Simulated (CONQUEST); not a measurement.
**Density-of-states run of Li2S**

Li2S (Fm-3m, 6 atoms in the cell), computed with Kohn-Sham DFT of a periodic cell, LDA, PseudoDojo NC LDA, no spin polarisation (CONQUEST 1.3).

The structure derives from an entry of the Crystallography Open Database.

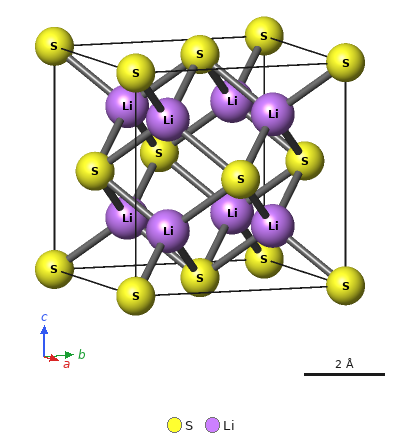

Figure 1. The structure as given in the input (ball-and-stick view of the cell 2 times as large as that of the calculation, set on its symmetry axes, seen slightly off an axis). Near neighbours in the crystal (not all of them lie inside the picture): S has 8 Li at 2.46 Å; Li has 4 S at 2.46 Å.

The input
```
IO.Title Li2S
IO.Coordinates coords.dat
IO.FractionalAtomicCoords F
IO.Iprint 2
IO.Iprint_init 1
General.NumberOfSpecies 2
General.PseudopotentialType hamann
General.DistanceUnits A
AtomMove.TypeOfRun static
AtomMove.FullStress T
Grid.GridCutoff 120
DM.SolutionMethod diagon
Diag.MPMesh T
Diag.GammaCentred T
Diag.MPMeshX 6
Diag.MPMeshY 6
Diag.MPMeshZ 4
Diag.kT 0.00183747
minE.SCTolerance 1e-6
SC.MaxIters 100
IO.AtomChargeOutput T
IO.writeDOS T
IO.write_proj_DOS T
%block ChemicalSpeciesLabel
1 32.070 S
2 6.940 Li
%endblock
```

Command:
```bash
Conquest, then PostProcessCQ with the Process lines added to Conquest_input
```

The program's output
```
Simulation cell dimensions:     4.0227 A  x     4.0227 A  x     5.6890 A

      Atomic coordinates (A )
         Atom         X         Y         Z  Species
            1    0.0000    0.0000    0.0000        1
            2    3.8009    3.8009    5.3753        1
            3    0.0000    3.8009    2.6877        2
            4    3.8009    0.0000    8.0630        2
            5    0.0000    3.8009    8.0630        2
            6    3.8009    0.0000    2.6877        2

         Monkhorst-Pack mesh:   6 x   6 x   4 gamma-centred
        This calculation includes non-local pseudopotentials,
         with a maximum core radius of     10.20098956

    Job title: Li2S
    Job to be run: static calculation

    Ground state search:
      Support functions represented with PAO basis
      1:1 PAO to SF mapping
      Non-spin-polarised electrons
      Solving for the K matrix using diagonalisation
      Using Fermi-Dirac smearing

    Integration grid size:     40 x   40 x   60

    Integration grid spacing:  0.101 A  x 0.101 A  x 0.095 A

    Number of species:  2
    --------------------------------------------------------
    |   #  mass (au)  Charge (e)  SF Rad (A )  NSF  Label  |
    --------------------------------------------------------
    |   1     32.070       6.000        3.419    9  S      |
    |   2      6.940       3.000        5.531    5  Li     |
    --------------------------------------------------------
          SCF tolerance:                 0.00000100
          SCF iterations:               100

    LibXC version:  6. 2. 2
    Using the LDA functional Slater exchange
    Using the LDA functional Perdew & Wang

           radial cut-off to be used is taken to be max PAO cut-off radius for this species:    6.083497

           greatest ang. mom. for making density from PAOs:  2

           radial cut-off to be used is taken to be max PAO cut-off radius for this species:   10.200990

           greatest ang. mom. for making density from PAOs:  1
    Minimum blocs/proc is     1500. Maximum blocs/proc is     1500
    set_atom_dens: In set_atomic_density, electrons :      24.000000000000
 matrix_size & matrix_size_padH =           38          38

    Screened ion int: energy:     -29.464134984721 Ha

    new_SC_potl: Starting.  Tolerance:  0.10000E-05

    PulayMixSC: Starting Pulay mixing, A_up =  0.500 A_dn =  0.500
    PulayMixSC: Spin non-polarised calculation.
          Harris-Foulkes Energy            :       -50.872641644903595 Ha
          (TS=0 as O(N) or entropic contribution is negligible)
          DFT Total Energy                 :       -50.837940060161628 Ha
          Total number of electrons        :        23.999999999999311
    PulayMixSC: Pulay iteration     1 residual:              0.30474E-02
          Harris-Foulkes Energy            :       -50.855518133638917 Ha
          (TS=0 as O(N) or entropic contribution is negligible)
          DFT Total Energy                 :       -50.854901482217542 Ha
          Total number of electrons        :        24.000001128309659
    PulayMixSC: Pulay iteration     2 residual:              0.10037E-02
          Harris-Foulkes Energy            :       -50.855102617766477 Ha
          (TS=0 as O(N) or entropic contribution is negligible)
          DFT Total Energy                 :       -50.854993806047162 Ha
          Total number of electrons        :        23.999996828233829
    PulayMixSC: Pulay iteration     3 residual:              0.47271E-03
          Harris-Foulkes Energy            :       -50.854997064932327 Ha
          (TS=0 as O(N) or entropic contribution is negligible)
          DFT Total Energy                 :       -50.854996989582524 Ha
          Total number of electrons        :        23.999993110070221
    PulayMixSC: Pulay iteration     4 residual:              0.16473E-04
          Harris-Foulkes Energy            :       -50.854996993638935 Ha
          (TS=0 as O(N) or entropic contribution is negligible)
          DFT Total Energy                 :       -50.854996991853575 Ha
          Total number of electrons        :        23.999993036380136
    PulayMixSC: Pulay iteration     5 residual:              0.98372E-06
    PulayMixSC: Reached SCF tolerance of  0.98372E-06 after      5 iterations
      | Number of electrons      =        23.999993
      |* band energy as 2Tr[K.H] =       -22.972353458986284 Ha
      |  screened ion-ion energy =       -29.464134984720726 Ha
      |  Ha correction           =        -0.176048866082016 Ha
      |  XC correction           =         1.757544135410934 Ha
      |* Harris-Foulkes energy   =       -50.854996993638935 Ha
      |* DFT total energy        =       -50.854996991853575 Ha
      |  estimated accuracy      =        -0.000000001785359 Ha
    get_E_and_F: Change in energy during last step of electronic optimisation:  0.71293E-07

    BIBLIOGRAPHY: Please consider citing the following references in the conquest.bib file

    CONQUEST:         Bowler2002pt, Miyazaki2004, Nakata2020
    Basis:            Bowler2019
    DM:               Bowler:2006xr
    Pseudopotentials: Hamann2013, Bowler2019
    XC references from LibXC:
      P. A. M. Dirac.,  Math. Proc. Cambridge Philos. Soc. 26, 376 (1930)
```

File coords.dat
```
    4.0227304780     0.0000000000     0.0000000000
    0.0000000000     4.0227304780     0.0000000000
    0.0000000000     0.0000000000     5.6890000000
6
  0.0000000000   0.0000000000   0.0000000000 1 T T T
  2.0113652390   2.0113652390   2.8445000000 1 T T T
  0.0000000000   2.0113652390   1.4222500000 2 T T T
  2.0113652390   0.0000000000   4.2667500000 2 T T T
  0.0000000000   2.0113652390   4.2667500000 2 T T T
  2.0113652390   0.0000000000   1.4222500000 2 T T T
```

File PostProcessCQ.log
```
CONQUEST charge density conversion and STM image simulation

D. R. Bowler (UCL) and A. Nakata (NIMS)

  Creating projected density of states (pDOS); also generating DOS

  Calculating density of states (DOS)
    Reading k-points from eigenvalues file, not setting from input file
    Fermi level:     -0.24115 Ha   (=    -6.562 eV)
  Reading bands between   -0.100E+13Ha and    0.100E+13Ha
  Bands     1 to    38 were written out by CONQUEST
  DOS lower limit set by user:     -1.04120 Ha
  DOS upper limit set by user:      0.25880 Ha
  Sigma set by user:     0.003000 Ha
  Dividing DOS into   401 bins of width     0.003310 Ha
 iDOS_low is    3.9999999892000218
  DOS between      -1.053 Ha and Ef integrates to       16.000 electrons
  DOS between      -1.053 Ha and       0.271 Ha integrates to       49.296 electrons

  Calculating projected density of states (DOS)
    Resolving in l
    Producing pDOS for all atoms in cell
  Opening block file: hilbert_make_blk.dat
  Original run on        1 processors
  Results of integrating pDOS between      -1.053 and       0.271 Ha (electrons per atom).
       Atom       Total        l=0        l=1        l=2
          1       6.593      1.811      4.759      0.023
          2       6.593      1.811      4.759      0.023
          3       0.704      0.084      0.620      0.000
          4       0.704      0.084      0.620      0.000
          5       0.704      0.084      0.620      0.000
          6       0.704      0.084      0.620      0.000
  Integrated pDOS:      16.000 electrons
```

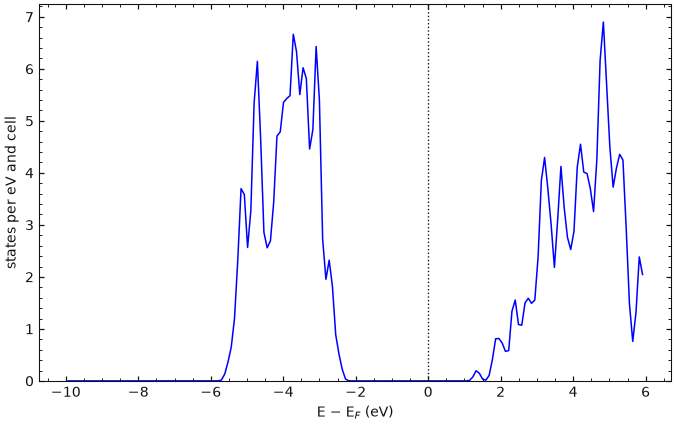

Figure 2. Density of states from the levels on the mesh of the run, whose fine structure reflects that mesh, with energies from the Fermi level of the run. At the top of the window the curve may fall because the computed bands end.

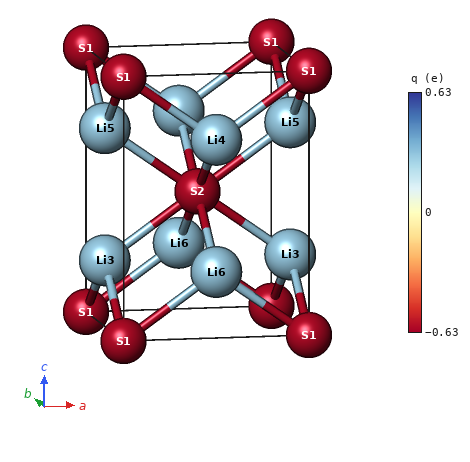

Figure 3. Mulliken charges, as the colour of each atom (ball-and-stick view of the cell of the calculation, seen slightly off an axis; atoms are numbered from 1 in the order of the input). By element: S −0.60 and Li +0.30 e.

Summary

| quantity | value |
| --- | --- |
| outcome | converged |
| space group (tolerance 0.01 Å) | Fm-3m (225) |
| electrons treated | 24 |
| free energy | −1383.8350 eV |
| Fermi energy of the self-consistent step | −6.562 eV |
| gap on the k-point mesh | 3.79 eV |
| hardware | 1 thread of Intel Xeon (Sapphire Rapids), 16 GiB of memory available, shared host |
| wall time | 30 s |
| peak memory | 0.55 GiB |

Points of doubt noted for this run: output prints bohr positions as angstrom; small atomic basis.
